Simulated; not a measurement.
# Cu3N (Pm-3m): equation of state with a fit from a Python script

A script is to give an equation of state with a fit; the system is Cu3N (Pm-3m).

The COD entry's cell or inner coordinates are ideal or old and differ from later refinements, so a difference from it is no clean test against experiment.

Computed with an electronic-structure code through its Python package. Level of theory: DFT PBEsol+D3(BJ), plane waves, PAW.

## (1) The structure

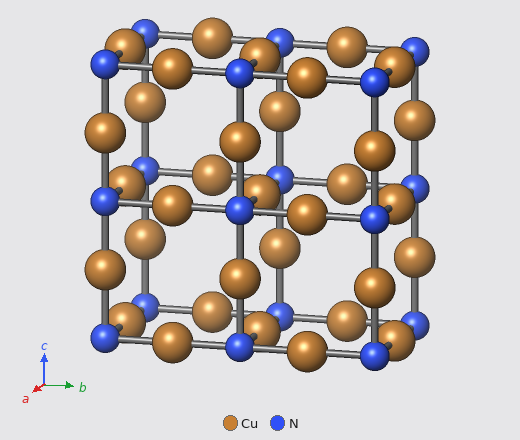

The starting structure, viewed slightly off an axis; copper orange, nitrogen blue. 1×2×2 cells are drawn. Atoms on cell faces are repeated.

The script holds or builds the structure itself.

## (2) Script

Input file cu3n_eos.py:

```python
import dft
from ase.eos import EquationOfState
from ase.units import GPa
import numpy as np

vectors0 = np.array([
    [3.807, 0.0, 0.0],
    [0.0, 3.807, 0.0],
    [0.0, 0.0, 3.807],
])
sites = [
    ("Cu", (0.5, 0.0, 0.0)),
    ("Cu", (0.0, 0.5, 0.0)),
    ("Cu", (0.0, 0.0, 0.5)),
    ("N", (0.0, 0.0, 0.0)),
]


def on_lattice(cell):
    crystal = dft.Crystal(lattice=dft.Lattice.of(cell))
    for symbol, position in sites:
        crystal = crystal.atom(symbol, position)
    return crystal


def main() -> None:
    volumes, energies, pressures = [], [], []
    for scale in np.linspace(0.88, 1.12, 7):
        cell = vectors0 * scale ** (1 / 3)
        calc = (
            on_lattice(cell).calculation()
            .basis(530)
            .pseudopotentials("paw")
            .occupations("fixed")
            .scf(tolerance=1e-09)
            .functional("PBEsol", dispersion="d3bj")
            .kpoints(5, 5, 5)
            .stress()
        )
        data = calc.run(threads=1, pin="off").report
        volumes.append(abs(np.linalg.det(cell)) / len(sites))
        energies.append(data["free_energy_ev"] / len(sites))
        pressures.append(np.trace(data["stress_gpa"]) / 3)
        print(f"V = {volumes[-1]:8.4f} A^3/atom  F = {energies[-1]:.5f} eV/atom  P = {pressures[-1]:8.3f} GPa")

    eos = EquationOfState(volumes, energies, eos="birchmurnaghan")
    v0, e0, bulk = eos.fit()
    print(f"V0 = {v0:.4f} A^3/atom, E0 = {e0:.5f} eV/atom, B = {bulk / GPa:.1f} GPa")
    eos.plot("eos.png")


if __name__ == "__main__":
    main()
```

## (3) What the engine is handed

The package turns the script's settings into the engine's input (first run):

```yaml
crystal:
  lattice:
    - [3.6481870791676037, 0.0, 0.0]
    - [0.0, 3.6481870791676037, 0.0]
    - [0.0, 0.0, 3.6481870791676037]
  atoms:
    - { symbol: Cu, position: [0.5, 0.0, 0.0] }
    - { symbol: Cu, position: [0.0, 0.5, 0.0] }
    - { symbol: Cu, position: [0.0, 0.0, 0.5] }
    - { symbol: "N", position: [0.0, 0.0, 0.0] }
basis:
  ecutwfc: 530.0
kpoints:
  mp_grid:
    grid: [5, 5, 5]
hamiltonian:
  xc: pbesol
  dispersion: d3bj
  pseudopotentials:
    kind: paw
scf:
  convergence:
    dr2_threshold: 1.0e-09
  occupations:
    method: fixed
output:
  stress: true
```

## (4) Launch

The run is started by

```
$ python cu3n_eos.py
```

The program printed:

```text
DeckWarning: output.stress: scf.convergence.dr2_threshold = 1e-9 eV is looser than the 4e-10 eV advised for a printed stress (1e-10 eV for each atom of the cell: 4). What an SCF threshold leaves in a stress goes as its square root, and in the free energy as the threshold itself, and one threshold admits the most on a small cell: of the crystals measured, under no hybrid functional and no lock of [...]
V =  12.1387 A^3/atom  F = -5036.22239 eV/atom  P =   10.956 GPa
V =  12.6904 A^3/atom  F = -5036.24600 eV/atom  P =    3.077 GPa
V =  13.2422 A^3/atom  F = -5036.24553 eV/atom  P =   -3.105 GPa
V =  13.7939 A^3/atom  F = -5036.22615 eV/atom  P =   -7.953 GPa
V =  14.3457 A^3/atom  F = -5036.19196 eV/atom  P =  -11.748 GPa
V =  14.8975 A^3/atom  F = -5036.14619 eV/atom  P =  -14.705 GPa
V =  15.4492 A^3/atom  F = -5036.09144 eV/atom  P =  -16.992 GPa
V0 = 12.9479 A^3/atom, E0 = -5036.24844 eV/atom, B = 145.9 GPa
```

(Warnings from the package without file and line, shortened.)

Wall time 9.4 s (1 thread of Intel Xeon Platinum 8488C (Sapphire Rapids), shared host); peak memory 0.43 GiB.

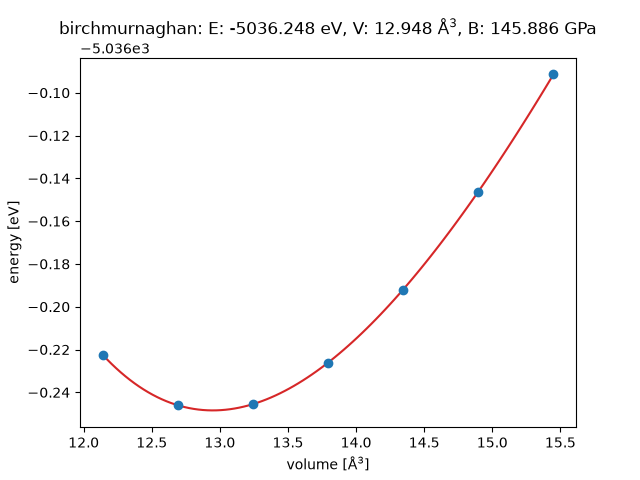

eos.png, as the script drew it.

## (5) What changed from run to run

The engine's inputs for some of the other runs:

Run 2, against run 1:

```diff
@@ -3,3 +3,3 @@
-    - [3.6481870791676037, 0.0, 0.0]
-    - [0.0, 3.6481870791676037, 0.0]
-    - [0.0, 0.0, 3.6481870791676037]
+    - [3.702645661415185, 0.0, 0.0]
+    - [0.0, 3.702645661415185, 0.0]
+    - [0.0, 0.0, 3.702645661415185]
```

Run 6, against run 1:

```diff
@@ -3,3 +3,3 @@
-    - [3.6481870791676037, 0.0, 0.0]
-    - [0.0, 3.6481870791676037, 0.0]
-    - [0.0, 0.0, 3.6481870791676037]
+    - [3.905927057398911, 0.0, 0.0]
+    - [0.0, 3.905927057398911, 0.0]
+    - [0.0, 0.0, 3.905927057398911]
```

Run 7, against run 1:

```diff
@@ -3,3 +3,3 @@
-    - [3.6481870791676037, 0.0, 0.0]
-    - [0.0, 3.6481870791676037, 0.0]
-    - [0.0, 0.0, 3.6481870791676037]
+    - [3.9535650091494303, 0.0, 0.0]
+    - [0.0, 3.9535650091494303, 0.0]
+    - [0.0, 0.0, 3.9535650091494303]
```

## (6) The engine's runs

The 7 runs, in the order started:

| run | volume (Å³/atom) | energy from run 2 (meV/atom) | pressure (GPa) | gap on the mesh (eV) | SCF cycles | CPU time (s) |
| --- | --- | --- | --- | --- | --- | --- |
| 1 | 12.139 | 23.61 | 10.96 | 1.33 | 9 | 1 |
| 2 | 12.690 | 0.00 | 3.08 | 1.36 | 10 | 1 |
| 3 | 13.242 | 0.47 | -3.10 | 1.39 | 10 | 1 |
| 4 | 13.794 | 19.86 | -7.95 | 1.37 | 10 | 1.1 |
| 5 | 14.346 | 54.05 | -11.75 | 1.23 | 10 | 1.1 |
| 6 | 14.897 | 99.81 | -14.71 | 1.10 | 10 | 1.1 |
| 7 | 15.449 | 154.57 | -16.99 | 0.98 | 10 | 1.2 |

## (7) Results

| quantity | value |
| --- | --- |
| runs compared | 7 |
| range of energy | 154.57 meV/atom |
| lowest point, volume (Å³/atom) | 12.690 |
| equilibrium volume (fit) | 12.95 Å³/atom |
| bulk modulus (fit) | 146 GPa |

A third-order Birch-Murnaghan fit through the 7 points has its minimum at 12.95 Å³ an atom, 6.1 % below the typed cell, with a bulk modulus of 146 GPa and dB/dP = 4.7. From that minimum the energy rises by 26.0 meV an atom on the compressed side and 157.0 meV on the expanded side. The window is off centre, so dB/dP is rough. Caveats:
- No spin polarisation was allowed.
- For a gap this small the mesh is coarse, and bands can meet between its points.
- Of the deposited cell: the entry's cell lengths or inner coordinates differ somewhat from later room-temperature determinations.
- Pressure is positive in compression.
- At these settings the cell as given stands under about -8 GPa, so it isn't at this functional's equilibrium volume.
